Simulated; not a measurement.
A series of calculations on TiSi2

**1. Relaxation**

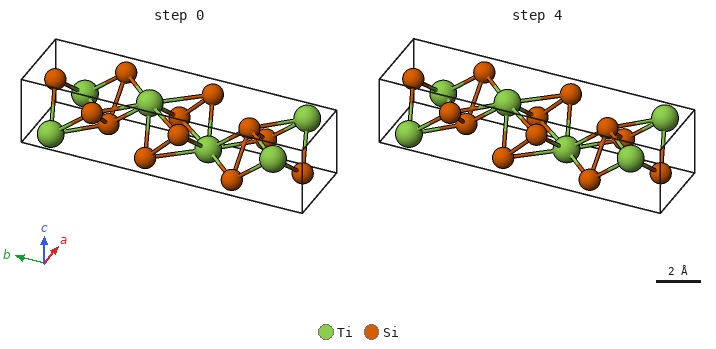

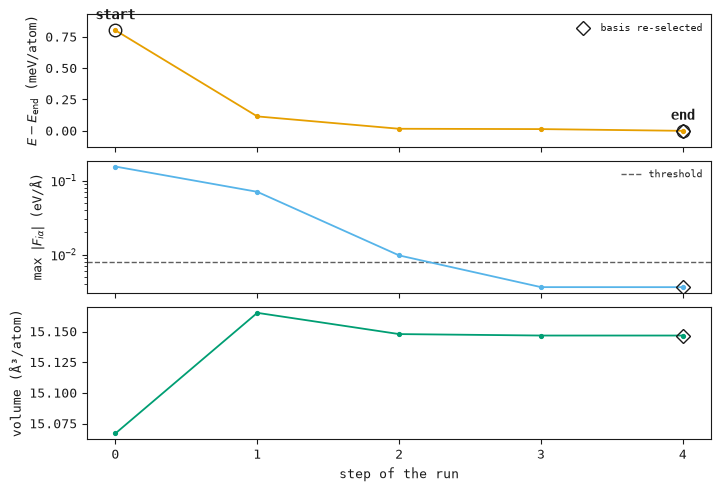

First and last geometry of a relaxation of crystalline TiSi2 (set up in Cmcm), with the history of the run. Style: ball-and-stick. Shown: the cell of the calculation, from a free direction.

Case: biaxial strain in the a-b plane of +6.0 %; c and atoms relaxed.

Computed with DFT PBEsol, scalar-relativistic, plane waves, PAW.

Input file:
```yaml
crystal:
  lattice:
    - [3.728072556, 0.0, 0.0]
    - [0.0, 14.1491428791, 0.0]
    - [0.0, 0.0, 3.427613031]
  atoms:
    - { symbol: Ti, position: [0.5, 0.6041100947, 0.75] }
    - { symbol: Ti, position: [0.0, 0.8958899053, 0.25] }
    - { symbol: Ti, position: [0.0, 0.1041100947, 0.75] }
    - { symbol: Ti, position: [0.5, 0.3958899053, 0.25] }
    - { symbol: Si, position: [0.5, 0.9404532372, 0.75] }
    - { symbol: Si, position: [0.0, 0.5595467628, 0.25] }
    - { symbol: Si, position: [0.0, 0.7490701255, 0.75] }
    - { symbol: Si, position: [0.5, 0.7509298745, 0.25] }
    - { symbol: Si, position: [0.0, 0.4404532372, 0.75] }
    - { symbol: Si, position: [0.5, 0.0595467628, 0.25] }
    - { symbol: Si, position: [0.5, 0.2490701255, 0.75] }
    - { symbol: Si, position: [0.0, 0.2509298745, 0.25] }
basis:
  ecutwfc: 420
kpoints:
  mp_grid: { grid: [10, 4, 10] }
hamiltonian:
  xc: pbesol
scf:
  occupations: { method: gaussian, width: 0.1 }
output:
  forces: true
  stress: true
  eigenvalues: true
relax:
  adjacent_minimum: "off"
  f_tol: 0.008
  max_steps: 40
  cell: { stress_tol: 0.015, fix: [a, b, gamma] }
```

Run as
```bash
dft run input.yaml --threads 1 --pin off --max-ram 2560MiB --backend cpu --events-out ev --progress --plain --runs-dir out
```

Did the run converge, and what did it change?

Answer. It converged. The largest moves relative to the cell, 0.015 Å, are those of Ti1, Ti2, Ti3 and Ti4. Ti1 goes along +b. Largest moves by element: Ti 0.015 Å, Si 0.006 Å. The volume changes by +0.5 %, with a unchanged at 3.728 Å, b unchanged at 14.149 Å, c 3.428 → 3.446 Å (+0.5 %). Among the contacts that change: Ti1–Si7 2.772 → 2.756 Å, Ti1–Si9 2.973 → 2.983 Å, Ti1–Si6 2.609 → 2.619 Å, Si11–Si12 2.532 → 2.539 Å. The space group stays Cmcm (No. 63). After 3 accepted moves (4 points after the start) the energy has fallen by 0.8 meV per atom. Largest force component: 0.16 eV/Å at the start, 0.0036 eV/Å at the end. The pressure goes from −7.84 to −8.41 GPa. At 1 point the geometry stayed and the basis and grid were re-selected for the new cell (energy shift of less than 0.05 meV per atom at most each time).

**2. Relaxation**

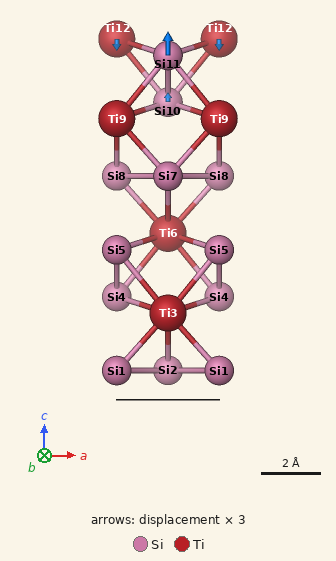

A constrained relaxation of a slab of composition TiSi2 (cut from the Cmcm phase). The starting structure is drawn; blue arrows show the displacements, 3 times their true length.

Style: ball-and-stick. Shown: the cell of the calculation, outlined in the plane, without the vacuum, along the b axis.

Case: clean slab, lower half held. The slab is the (0 1 0) face of TiSi2. 6 atoms are held fixed.

Level of theory: DFT PBEsol, scalar-relativistic, plane waves, PAW.

Input file:
```yaml
crystal:
  lattice:
    - [3.5170496026, 0.0, 0.0]
    - [0.0, 3.5556151827, 0.0]
    - [0.0, 0.0, 28.3828910781]
  atoms:
    - { symbol: Si, position: [0.0, 0.25, 0.2994761871] }
    - { symbol: Si, position: [0.5, 0.75, 0.299739736] }
    - { symbol: Ti, position: [0.5, 0.25, 0.3689841545] }
    - { symbol: Si, position: [0.0, 0.75, 0.3889698837] }
    - { symbol: Si, position: [0.0, 0.25, 0.4453920615] }
    - { symbol: Ti, position: [0.5, 0.75, 0.4653777907] }
    - { symbol: Si, position: [0.5, 0.25, 0.5346222093] }
    - { symbol: Si, position: [0.0, 0.75, 0.5348857581] }
    - { symbol: Ti, position: [0.0, 0.25, 0.6041301766] }
    - { symbol: Si, position: [0.5, 0.75, 0.6241159059] }
    - { symbol: Si, position: [0.5, 0.25, 0.6805380836] }
    - { symbol: Ti, position: [0.0, 0.75, 0.7005238129] }
basis:
  ecutwfc: 420
kpoints:
  mp_grid: { grid: [8, 8, 1] }
hamiltonian:
  xc: pbesol
scf:
  occupations: { method: gaussian, width: 0.1 }
output:
  forces: true
  eigenvalues: true
  write_density: true
  write_potential: true
  elf: true
  volumetric_format: npy
relax:
  adjacent_minimum: "off"
  f_tol: 0.03
  max_steps: 70
  constraints: [{ sites: [0, 1, 2, 3, 4, 5] }]
efield:
  axis: 3
  dipole_correction: true
  ramp_width: 0.04
```

Launched with:
```bash
dft run input.yaml --threads 1 --pin off --max-ram 2560MiB --backend cpu --events-out ev --progress --plain --runs-dir out
```

Q: What did the optimiser do to the structure, and how much energy did it gain?

A: The largest move is that of Si11, 0.28 Å along the normal (+c). Largest moves by element: Si 0.28 Å, Ti 0.14 Å. The lattice vectors keep their values. Some distances before and after: Ti9–Si11 2.792 → 3.008 Å, Si10–Ti12 2.792 → 2.599 Å, Ti9–Ti12 3.263 → 3.140 Å, Si10–Si11 2.393 → 2.506 Å. Bond angles that change, for instance: Si11–Ti12–Si11 154.4° → 173.2°, Si10–Ti12–Si11 105.1° → 115.6°, Si10–Ti12–Si10 78.1° → 85.2°. The energy falls by 0.211 eV per cell of the calculation in 4 geometry steps. The largest force component left free by the constraints goes from 1.2 to 0.017 eV/Å. Cost: 4.1 min on 1 thread of Intel(R) Xeon(R) Platinum 8375C CPU @ 2.90GHz (Ice Lake), on a shared host, peak memory 0.74 GiB.

**3. A change**

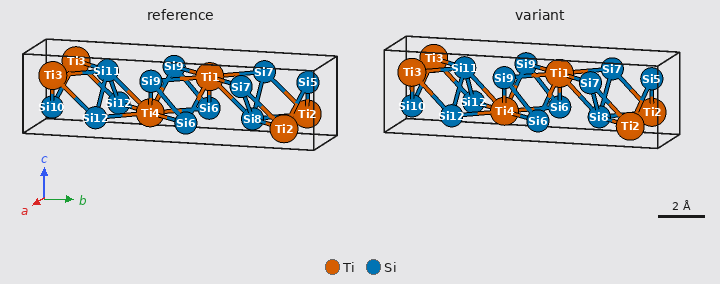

Left: crystalline TiSi₂ (set up in Cmcm). Right: the same structure after one change, at the same scale. The picture is a ball-and-stick view of the cell of the calculation, seen slightly off an axis.

The calculation used DFT PBEsol, scalar-relativistic, plane waves, PAW. (plane-wave cutoff 420 eV; k-point mesh 10 × 4 × 10; occupations gaussian; smearing width 0.1 eV; no spin polarisation)

> Which change leads from the left to the right?

Biaxial strain in the a–b plane, −6.0 %, is applied. The c axis and the atoms are relaxed.

> How do the computed properties respond?

Cell: a 3.517 → 3.306 Å (−6.0 %), b 13.348 → 12.547 Å (−6.0 %), c 3.556 → 3.687 Å (+3.7 %). Volume −8.4 %. The largest moves relative to the cell, 0.045 Å, are those of Si7, Si8, Si11 and Si12. Si7 goes along +b. Largest moves by element: Si 0.045 Å, Ti 0.024 Å. Among the bonded contacts that change: Si–Ti 2.792 → 2.622 Å, Si–Ti 2.646 → 2.536 to 2.594 Å, Si–Ti 2.564 → 2.524 Å, Si–Si 2.501 → 2.478 Å. The space group stays Cmcm (No. 63). The energy rises by 98.2 meV per atom. The pressure goes from 0.0 to 13.7 GPa. The principal stresses (compression positive) are 20.6 GPa along a, 20.4 GPa along b, none along the third axis.

**4. Series**

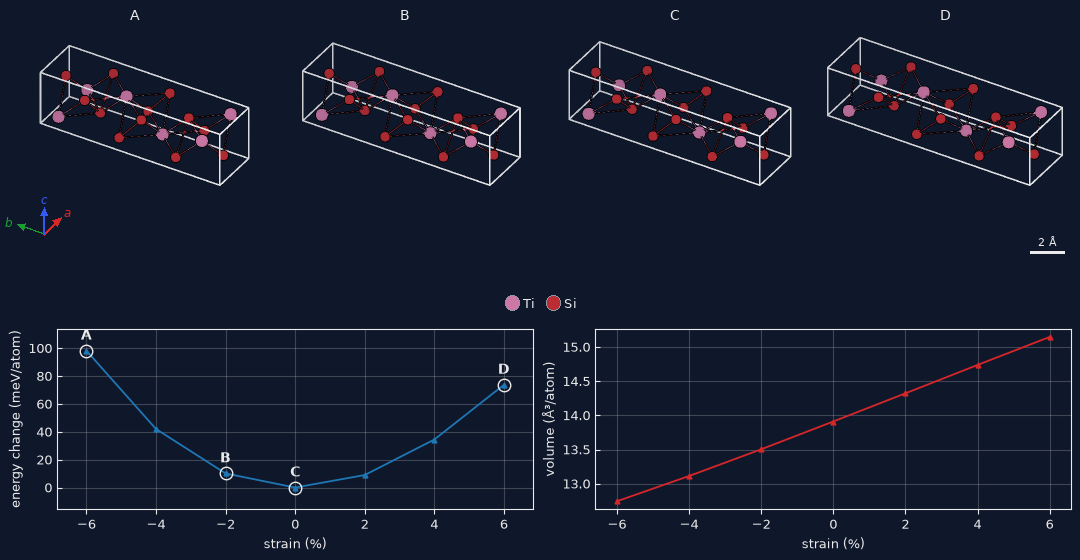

Members of a series of calculations on a crystal of TiSi$_{2}$ (set up in Cmcm), marked on the first curve. The picture is a ball-and-stick view of the cell of the calculation, seen from a free direction.

The calculation used DFT PBEsol, scalar-relativistic, plane waves, PAW. Set-up: plane-wave cutoff 420 eV; k-point mesh 10 × 4 × 10; occupations gaussian; smearing width 0.1 eV; no spin polarisation.

**Which kind of strain is it, and how does the structure respond?**

Biaxial strain in the a–b plane, c and atoms relaxed. A (strain −6.0 %): energy change 98.2 meV/atom, volume 12.74 Å³ per atom. B (strain −2.0 %): energy change 10.1 meV/atom, volume 13.50 Å³ per atom. C (strain 0.0 %): energy change 0.0 meV/atom, volume 13.91 Å³ per atom. D (strain 6.0 %): energy change 73.7 meV/atom, volume 15.15 Å³ per atom. The rest compares A with D. Cell: a 3.306 → 3.728 Å (+12.8 %), b 12.547 → 14.149 Å (+12.8 %), c 3.687 → 3.446 Å (−6.5 %). Volume +18.9 %. Some distances before and after: Si–Ti 2.622 → 2.983 Å, Si–Ti 2.536 → 2.756 Å, Si–Ti 2.594 → 2.692 Å.
